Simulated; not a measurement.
A periodic structure is given below.

```cif
data_structure
_symmetry_space_group_name_H-M 'R 3 m :H'
_symmetry_Int_Tables_number 160
_cell_length_a 3.8577
_cell_length_b 3.8577
_cell_length_c 18.8997
_cell_angle_alpha 90.000
_cell_angle_beta 90.000
_cell_angle_gamma 120.000
_cell_volume 243.58
loop_
_atom_site_label
_atom_site_type_symbol
_atom_site_symmetry_multiplicity
_atom_site_Wyckoff_symbol
_atom_site_fract_x
_atom_site_fract_y
_atom_site_fract_z
_atom_site_occupancy
Al1 Al 3 a 0.00000 0.00000 0.00013 1
Ga1 Ga 3 a 0.33333 0.66667 0.16660 1
P1 P 3 a 0.66667 0.33333 0.20823 1
P2 P 3 a 0.33333 0.66667 0.04170 1
```

Q: What does this file describe?

A: The solid is AlGaP2. Symmetry: R3m (No. 160), rhombohedral (trigonal R) lattice. Content of the cell: 3 Al, 3 Ga, 6 P (Z = 3). About every Al there are four P in a tetrahedral arrangement at 2.36 to 2.37 Å. The Ga atoms are each bonded to four P in a tetrahedral arrangement at 2.36 Å. P takes two kinds of site: 3a with three Ga and one Al in a tetrahedral arrangement (2.36 Å to Ga, 2.37 Å to Al); 3a with three Al and one Ga in a tetrahedral arrangement (2.36 Å to Al, 2.36 Å to Ga). The bonds build a three-dimensional framework.

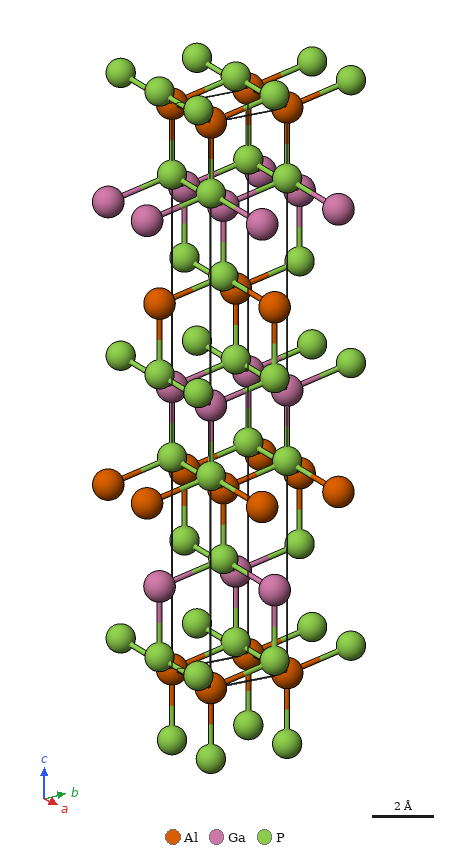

Ball-and-stick representation of a periodic structure, projected slightly off an axis. The edges of the conventional unit cell are marked. Bonded atoms from the next cells complete the picture.

Origin of the cell: a structure listed in the Materials Project, with elements exchanged, so it need not be a known form of the compound. The geometry was optimised with DFT PBEsol, scalar-relativistic, plane waves, PAW.

Timing: the PBEsol cell relaxation behind this (4 atoms in its input) took 89 s on one thread of Intel Xeon Platinum 8488C (Sapphire Rapids), with a peak memory of 0.66 GiB. Command: `dft run input.yaml --threads 1 --pin off --max-ram 2560MiB --backend cpu --events-out ev --progress --plain --runs-dir out`. The host was shared, so the time is rough. The program was a development build.
